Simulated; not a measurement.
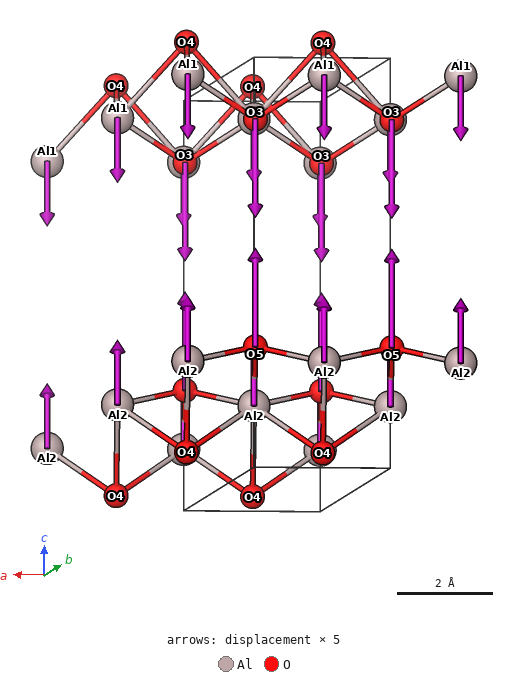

This is a relaxation of solid Al2O3 (set up in P-6m2). The starting structure is drawn; purple arrows show the displacements (the part carried along by the change of the cell is left out), magnified 5 times.

The picture is a ball-and-stick view of the cell of the calculation, repeated 2 × 2 × 1 with one cell outlined, seen from a free direction.

The run lets cell and atoms move.

Computed with an electronic-structure code, Kohn-Sham DFT of a periodic cell, PBE with D4, built-in PAW.

The input:
```yaml
crystal:
  lattice:
    - [2.8843249483, 0.0, 0.0]
    - [-1.4421624742, 2.497898678, 0.0]
    - [0.0, 0.0, 9.33675446]
  atoms:
    - { symbol: Al, position: [0.0, 0.0, 0.85000767] }
    - { symbol: Al, position: [0.0, 0.0, 0.14999233] }
    - { symbol: O, position: [0.3333333333, 0.6666666667, 0.77768308] }
    - { symbol: O, position: [0.6666666667, 0.3333333333, 0.0] }
    - { symbol: O, position: [0.3333333333, 0.6666666667, 0.22231692] }
hamiltonian:
  xc: pbe
  pseudopotentials: { kind: paw }
  dispersion: d4
kpoints:
  mp_grid: { grid: [11, 11, 3] }
scf:
  occupations: { method: fermi_dirac, width: 0.05 }
output:
  forces: true
  stress: true
  eigenvalues: true
relax:
  f_tol: 0.01
  max_steps: 40
  cell: { stress_tol: 0.05 }
```

Command:
```bash
dft run input.yaml --threads 2 --pin off --max-ram 5632MiB --backend cpu --events-out ev --progress --plain --runs-dir out
```

Atoms of which element are displaced furthest, and by how much?

Oxygen: up to 0.45 Å, against 0.30 Å for aluminium.

Describe the change and its energy.

Over 11 accepted moves (16 points after the start) the energy falls by 20.0 meV per atom. Largest force component: 0.1 eV/Å at the start, 0.00077 eV/Å at the end. The pressure goes from −2.00 to −0.01 GPa. The line search rejected the trial steps at points 7, 9 of the run, counted from 0. At 3 points the geometry stayed and the basis and grid were re-selected for the new cell (energy shift of 2.6 meV per atom at most each time). The largest moves relative to the cell, 0.45 Å, are those of O3 and O5. O5 goes along +c. By element the largest moves are O 0.45 Å, Al 0.30 Å. The drawn cell changes as follows: a = b 2.884 → 2.866 Å (−0.6 %), c 9.337 → 7.282 Å (−22.0 %); the volume changes by −23.0 %. Near-neighbour distances that change, for instance: Al1–O4 2.176 → 2.162 Å, Al1–O3 1.797 → 1.789 Å. The space group stays P-6m2 (No. 187).
